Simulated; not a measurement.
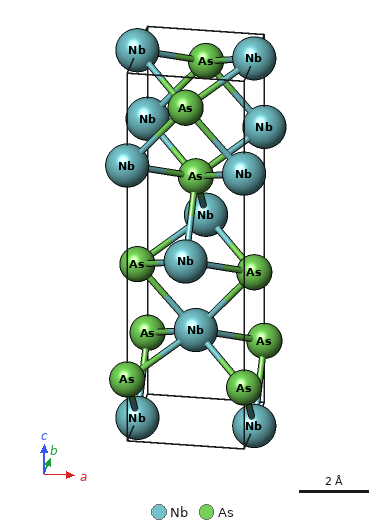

The image is a ball-and-stick drawing of a crystal, viewed from a general direction. The parallelepiped is the conventional unit cell. Cell: a = 3.473 Å, b = 3.473 Å, c = 11.749 Å, α = 90.00°, β = 90.00°, γ = 90.00°.

Write a short crystallographic description.

- The formula is NbAs.
- The symmetry is that of I4_1md (No. 109), on a body-centred tetragonal lattice.
- Content of the cell: 4 Nb, 4 As (Z = 4).
- Nb is coordinated by six As in a trigonal prismatic arrangement at about 2.6 Å. Each As atom has six Nb in a trigonal prismatic arrangement at about 2.6 Å around it. Not all metal-metal contacts are counted.
- The bonds build a three-dimensional framework.

The cell started as a structure as deposited in the Crystallography Open Database. It is drawn as it came out of a relaxation with DFT PBE, scalar-relativistic, plane waves, PAW.

A run of the PBE cell relaxation behind this (4 atoms in its input) needed 12 min on one thread of Arm Neoverse V1. The host was shared, so the time is rough. The program was a development build.
